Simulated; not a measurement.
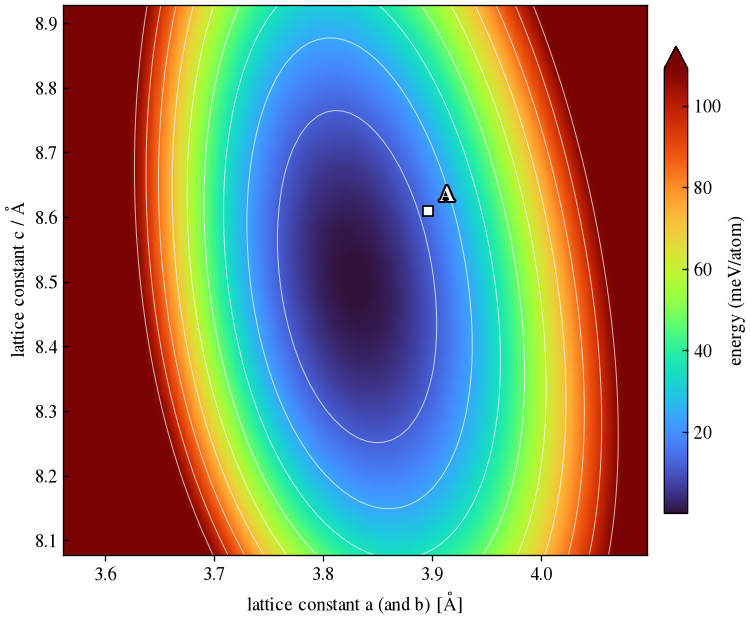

TaAl₃ (I4/mmm, No. 139; 4 atoms in the cell). 
- The energy is mapped over the lattice constants a and c of the conventional cell.
- First axis: lattice constant a (and b). Second axis: lattice constant c.
- Nothing is relaxed (symmetry fixes all fractional coordinates).
- The grid has 9 × 9 points.
- Points are written as (first, second).
- All energies are given in meV/atom relative to the lowest grid point.
- The calculation used an electronic-structure code, DFT PBEsol, scalar-relativistic, plane waves, PAW. Settings: cutoff 420 eV, k-mesh 14×14×14, gaussian smearing 0.15 eV, no spin polarisation.

Drawn: a smooth colour map with a few white contour lines, one colour for all values above the top of the scale, the point A. Between grid points the surface is interpolated.

> Is A at rest? If not, where is it pushed?

A, at (3.896 Å, 8.609 Å), is not a stationary point. The computed force is 330 meV/atom for each Å towards smaller values of lattice constant a (and b) and 61 meV/atom for each Å towards smaller values of lattice constant c.

Timing: the run behind this (4 atoms in its input) needed 8.4 min of wall time on 2 threads of Arm Neoverse V2. Command: `dft run input.yaml --threads 2 --pin off --max-ram 4096MiB --backend cpu --events-out ev --progress --plain --runs-dir out`. The host was shared, and the program was a development build.
